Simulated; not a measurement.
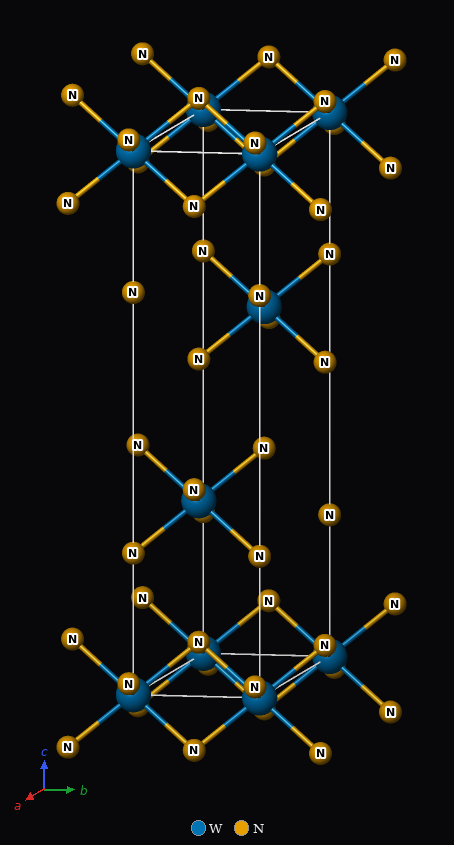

An orthographic ball-and-stick view of the structure, from a general direction. Lines trace the edges of the conventional unit cell. A few atoms beyond the faces are included.

WN2, space group R-3m (No. 166), a = 3.00 Å, b = 3.00 Å, c = 14.05 Å, α = 90.00°, β = 90.00°, γ = 120.00°.

Computational set-up: DFT, r2SCAN, plane waves, PAW, an energy cutoff of 500 eV, k-points about 0.25 Å⁻¹ apart, Fermi-Dirac smearing of 0.02 eV, no spin polarisation.

Predict the gap.

Answer. A semiconductor at this level, with a gap of 0.17 eV, indirect; the smallest direct gap is 0.55 eV.

Give the pressure and its sign.

Answer. The computed pressure is 1.8 GPa (compressed: it would expand).

Its origin is a structure based on an entry of the Crystallography Open Database. The cell was then strained or its atoms displaced on purpose. It was the input of a calculation with the program.

Cost: the r2SCAN single point behind this (3 atoms in its input) needed 5 s on 4 threads of Arm Neoverse N1, with a peak memory of 0.47 GiB. The host was shared, and the program was a development build.
